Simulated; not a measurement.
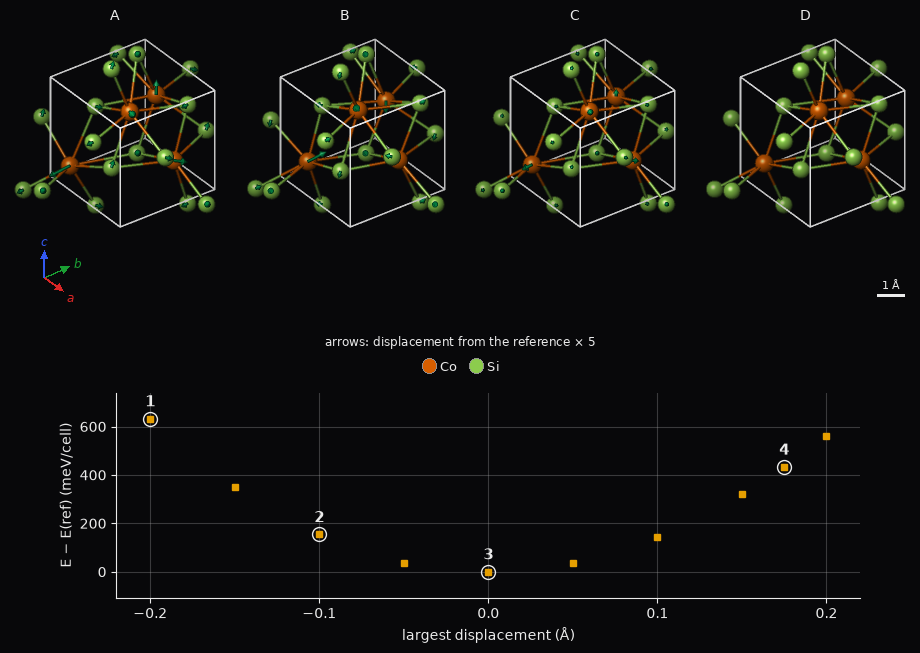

A scan of crystalline CoSi (P2_13): a normal mode at the zone centre (one arbitrary combination within a set of 3 degenerate modes) is frozen in with the cell fixed, the amplitude being the largest displacement of an atom. The frames are shuffled; the numbered points of the plot belong to them. Style: ball-and-stick. Shown: the cell of the calculation, from a free direction. Green arrows: displacements from the reference.

Level of theory: DFT PBE, scalar-relativistic, plane waves, PAW. Set-up: plane-wave cutoff 420 eV; k-point mesh 10 × 10 × 10; occupations gaussian; smearing width 0.15 eV; no spin polarisation. Energies (free energies at the smearing named) are counted from the relaxed crystal.

> Match the frames to the points.

Point 1 is frame A (the amplitude −0.20 Å, 632 meV/cell); 2 is frame C (the amplitude −0.10 Å, 154 meV/cell); 3 is frame D (the amplitude 0.00 Å, 0 meV/cell); 4 is frame B (the amplitude 0.175 Å, 432 meV/cell). The harmonic wavenumber of the mode is 246 cm⁻¹, a stable vibration. The lowest computed point lies at the amplitude 0.00 Å (0 meV/cell). At the ends of the scan the energy is 632 meV/cell (−0.20 Å) and 560 meV/cell (0.20 Å). The well is nearly symmetric. At the highest point the shortest interatomic distance is 2.18 Å, against 2.32 Å in the reference.

Limits of the set-up: an element that often carries a moment was run without spin polarisation.

Wall times, where recorded: PBE single point (10 runs, 8 atoms), 16 to 38 s each; PBE phonon run, 6.3 min. They ran on 2 threads of Intel Xeon Platinum 8259CL (Skylake/Cascade Lake) or Intel Xeon at 2.7 GHz. Launch command: `dft run input.yaml --threads 2 --pin off --max-ram 5120MiB --backend cpu --events-out ev --progress --plain --runs-dir out`. Each time covers all that its run computed. The hosts were shared, and the program was a development build.
